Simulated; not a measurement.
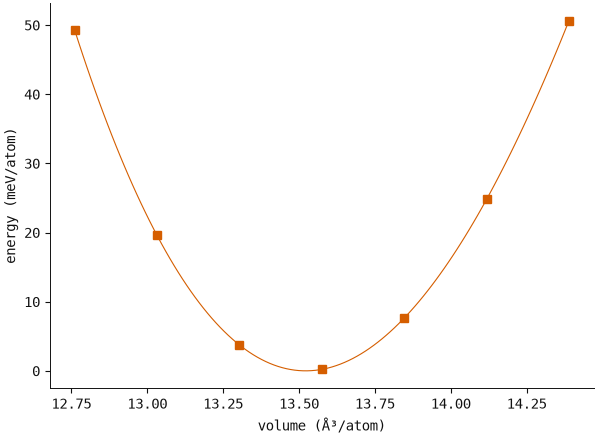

The plot gives the computed energy against volume for Ru, space group P6_3/mmc (No. 194).

Starting cell:
```cif
data_structure
_symmetry_space_group_name_H-M 'P 1'
_symmetry_Int_Tables_number 1
_cell_length_a 2.7058
_cell_length_b 2.7058
_cell_length_c 4.2819
_cell_angle_alpha 90.000
_cell_angle_beta 90.000
_cell_angle_gamma 120.000
_cell_volume 27.15
loop_
_atom_site_label
_atom_site_type_symbol
_atom_site_fract_x
_atom_site_fract_y
_atom_site_fract_z
_atom_site_occupancy
Ru1 Ru 0.66667 0.33333 0.75000 1
Ru2 Ru 0.33333 0.66667 0.25000 1
```

How it was computed, with an electronic-structure code: plane-wave DFT, no spin polarisation; energies at scaled volumes of the given cell, shape and fractions fixed, counted from the fit's minimum, third-order Birch-Murnaghan fit. Level: PBE with D4.

k mesh 11×11×6; occupations Fermi–Dirac; smearing width 0.05 eV; potentials built-in PAW; wave cutoff 420 eV; density cutoff 1680 eV.

From this curve and the settings, what does the calculation give for the pressure at the same points?

The pressure falls from 21.95 GPa at volume 12.76 Å³/atom to −17.60 GPa at 14.39 Å³/atom, and changes sign near 13.52 Å³/atom.

| volume (Å³/atom) | pressure (GPa) |
| --- | --- |
| 12.76 | 21.95 |
| 13.03 | 13.30 |
| 13.30 | 5.59 |
| 13.57 | −1.27 |
| 13.85 | −7.37 |
| 14.12 | −12.79 |
| 14.39 | −17.60 |

Note: shape and atomic fractions are frozen while scaling, which makes layered, chain and framework solids too stiff.

The PBE+D4 equation of state behind this (2 atoms in its input) took 8.2 s of wall time on 2 threads of Arm Neoverse V1. The host was shared, so the time is rough. The program was a development build.
